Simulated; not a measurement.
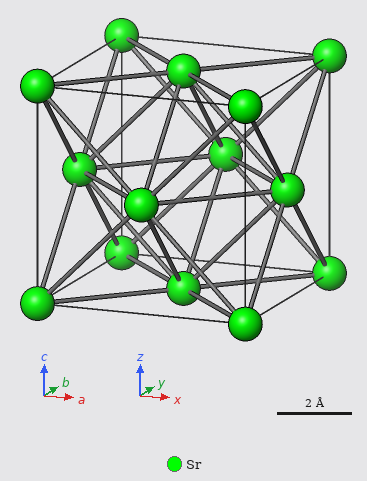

A scan of a crystal of Sr (Fm-3m): the cell is strained equally along x and y and separately along z, with the atoms kept at their fractional coordinates. x, y and z are the Cartesian axes of the input. The picture shows the reference cell. Style: ball-and-stick. Shown: the conventional cell (4 times the calculation's cell), slightly off an axis. Lengths and directions refer to the drawn axes.

These are results of an electronic-structure code, DFT PBEsol, scalar-relativistic, plane waves, PAW, not measurements. Settings: plane-wave cutoff 420 eV; k-point mesh 10 × 10 × 10; occupations gaussian; smearing width 0.03 eV; no spin polarisation. Energies (free energies at the smearing named) are counted from the cell as listed in its source, which wasn't relaxed.

Input
```yaml
crystal:
  lattice:
    - [0.0, 3.04235, 3.04235]
    - [3.04235, 0.0, 3.04235]
    - [3.04235, 3.04235, 0.0]
  atoms:
    - { symbol: Sr, position: [0.0, 0.0, 0.0] }
basis:
  ecutwfc: 420
kpoints:
  mp_grid: { grid: [10, 10, 10] }
hamiltonian:
  xc: pbesol
scf:
  occupations: { method: gaussian, width: 0.03 }
output:
  forces: true
  stress: true
  eigenvalues: true
  write_density: true
  write_potential: true
  elf: true
  volumetric_format: npy
```

Run as
```bash
dft run input.yaml --threads 1 --pin off --max-ram 2560MiB --backend cpu --events-out ev --progress --plain --runs-dir out
```

Question: What energies does the calculation give on a grid with rows −0.080, −0.040, 0.000, 0.040, 0.080 and columns −0.080, −0.040, 0.000, 0.040, 0.080 (strain along x and y; strain along z)?

Answer: Rows: strain along x and y; columns: strain along z; values in meV/atom.

```tsv
	−0.080	−0.040	0.000	0.040	0.080
−0.080	44.7	18.2	3.1	−0.4	6.8
−0.040	−1.2	−11.6	−13.9	−7.0	7.9
0.000	−13.5	−9.7	0.0	15.4	37.4
0.040	0.4	15.6	34.9	59.1	87.4
0.080	35.7	60.3	88.1	119.5	155.2
```

In pairs of (strain along x and y; strain along z): the lowest computed point lies at (−0.040, 0.000) (−13.9 meV/atom), the highest at (0.080, 0.080) (155.2 meV/atom). The valley is tilted: raising the in-plane strain is made harder by raising the strain along z. Over the ranges scanned the energy rises more along the first axis, the in-plane strain. The pressure runs from −2.3 GPa at (0.080, 0.080) to 2.7 GPa at (−0.080, −0.080).

As a map, interpolated between the computed points (dots):

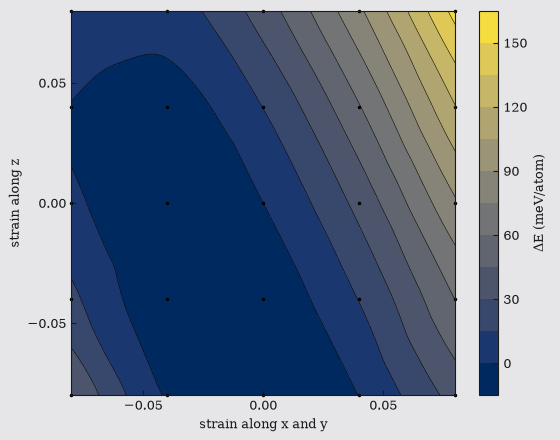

Time and hardware: 25 of the runs behind this (PBEsol single point) needed 1.1 to 4.6 s of wall time each (median 2.4 s), on one thread of Arm Neoverse V1 or Arm Neoverse V2. The hosts were shared, and the program was a development build.
